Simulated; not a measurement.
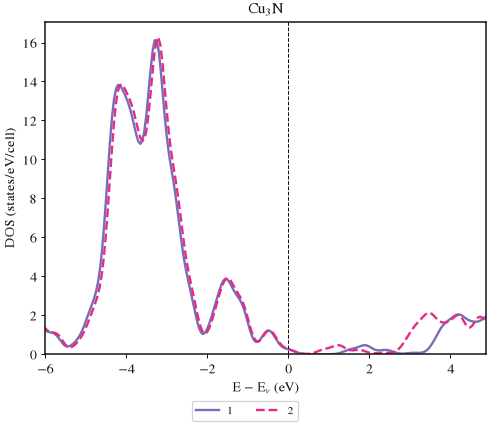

Total densities of states of Cu3N, space group Pm-3m, 4 atoms in the cell, by two methods on the same cell. The curves are built from the levels of the k mesh with Gaussians 0.4 eV wide, which also blur the band edges. Each is counted from its own valence-band top.

Which curve is which? The methods: HSE06, PBE0.

Answer. 1 is PBE0; 2 is HSE06. PBE0 gives a gap of 1.54 eV and HSE06 gives a gap of 0.88 eV.

Settings. PBE0: DFT, PBE0, plane waves, PAW, no spin polarisation, 4×4×4 k mesh, 420 eV cutoff. HSE06: DFT, HSE06, plane waves, PAW, no spin polarisation, 4×4×4 k mesh, 420 eV cutoff.

Cost: of two timed runs behind this, the shorter needed 37 s of wall time and the longer 38 s, on 4 threads of Intel Xeon Platinum 8259CL (Skylake/Cascade Lake). Shared hosts; development build.
